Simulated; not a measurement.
Take the following structure.

```
CELL_PARAMETERS angstrom
3.59610 0.00000 0.00000
0.00000 3.59610 0.00000
0.00000 0.00000 5.17700
ATOMIC_POSITIONS crystal
Zr 0.50000 0.50000 0.50000
Zr 0.00000 0.00000 0.00000
O 0.50000 0.00000 0.70300
O 0.50000 0.00000 0.20300
O 0.00000 0.50000 0.79700
O 0.00000 0.50000 0.29700
```

What would you see if this were drawn?

The solid is ZrO₂. Space group P4_2/nmc (No. 137), lattice primitive tetragonal. The cell has 6 atoms, namely 2 Zr, 4 O. The polyhedra are ZrO8 cubes; they share edges. Zr is linked to eight O in a distorted cubic arrangement at 2.08 to 2.37 Å. O bonds to four Zr in a distorted tetrahedral arrangement at 2.08 to 2.37 Å. Not all metal-metal contacts are counted. The bonds build a three-dimensional framework.

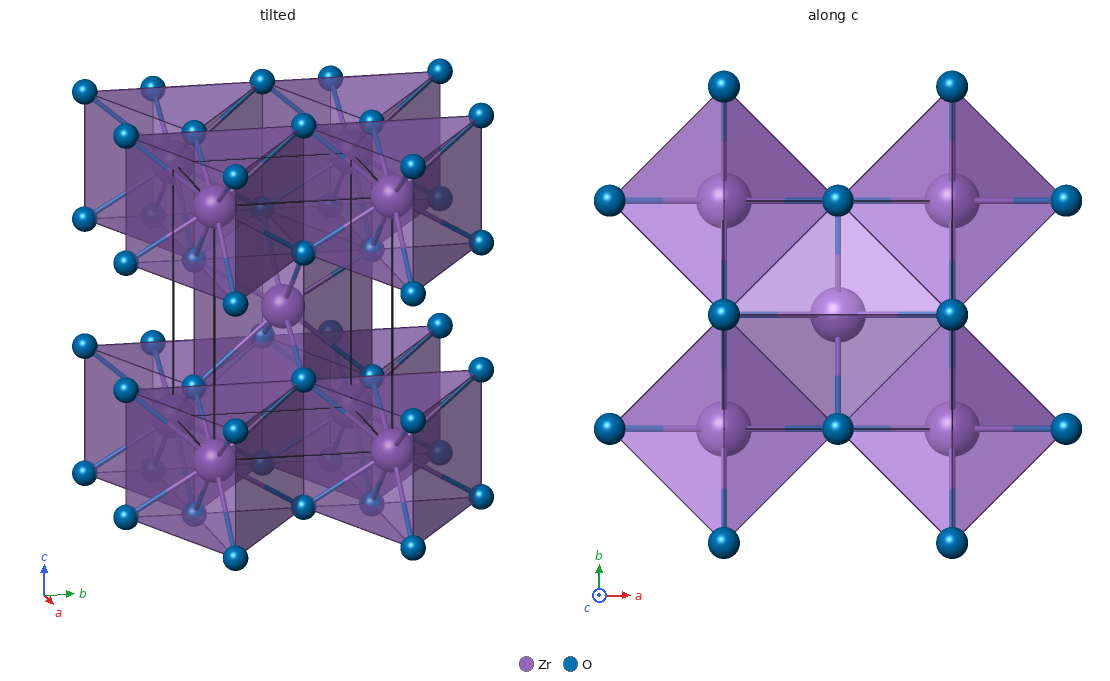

A polyhedral picture of a crystal structure, seen slightly off an axis and along the c axis. Thin lines show the conventional unit cell, with boundary atoms drawn in all their periodic places. Some atoms of the next cells are drawn as well. Colours: zirconium purple, oxygen blue.

Starting structure: a structure as deposited in the Crystallography Open Database. Earlier steps of the study may have refined or changed the cell and positions. It was run through an electronic-structure code as a DFT input.

At this level of theory the cell isn't at rest (compressed, at 5 GPa), so its distances can differ from those at equilibrium, the more so the softer the solid.

Timing: the PBE single point behind this (18 atoms in its input) took 2.5 s of wall time on 4 threads (processor not recorded). Command: `dft run input.yaml --threads 4 --pin off --max-ram 5120MiB --backend cpu --events-out ev --progress --plain --runs-dir out`. The program was a development build.
